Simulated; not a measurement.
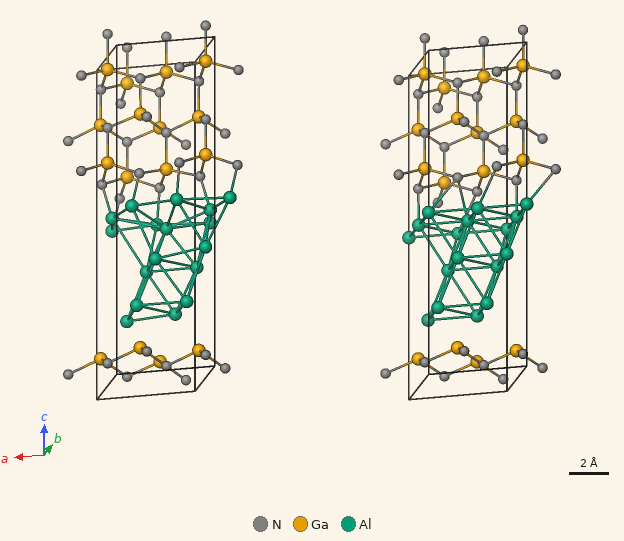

Two geometries of an interface cell of composition AlGaN, drawn at one scale. One is the start of a relaxation, the other its converged end. A ball-and-stick model of the cell of the calculation (origin shifted), seen from a free direction.

Method: DFT LDA, scalar-relativistic, plane waves, PAW. (plane-wave cutoff 420 eV; k-point mesh 9 × 9 × 2; occupations gaussian; smearing width 0.1 eV; no spin polarisation; cell relaxed at fixed a, b, gamma, alpha, beta; force threshold 0.02 eV/Å; at most 70 steps)

> Which geometry has the lower energy?

The left one is the relaxed one. Case: film shifted by (0, 0) in the plane. An Al atom moves most relative to the cell: 0.85 Å along [−3 0 −1]. By element the largest moves are Al 0.85 Å, N 0.34 Å, Ga 0.33 Å. The drawn cell changes as follows: a = b unchanged at 5.459 Å, c 17.585 → 17.872 Å (+1.6 %); the volume changes by +1.6 %. Some distances before and after: Al–N 2.519 → 3.283 Å, Al–N 2.519 → 1.947 Å, Al–Al 2.854 → 3.396 Å, Al–Al 2.870 → 3.387 Å. Bond angles that change, for instance: Al–Al–Al 120.0° → 98.7°, Al–Al–Al 120.0° → 141.3°, Al–Al–Al 180.0° → 158.7°. After 11 accepted moves (12 points after the start) the energy has fallen by 1.243 eV per cell of the calculation. Largest force component: 0.7 eV/Å at the start, 0.006 eV/Å at the end. The pressure goes from 1.42 to 0.81 GPa. The SCF was repeated once at an unchanged geometry on a basis and grid sized afresh for the cell, which shifted the energy by 21.7 meV per cell of the calculation at most. Cost: 38 min on 8 threads of Intel(R) Xeon(R) Processor @ 2.70GHz (shared host), peak memory 6.1 GiB.
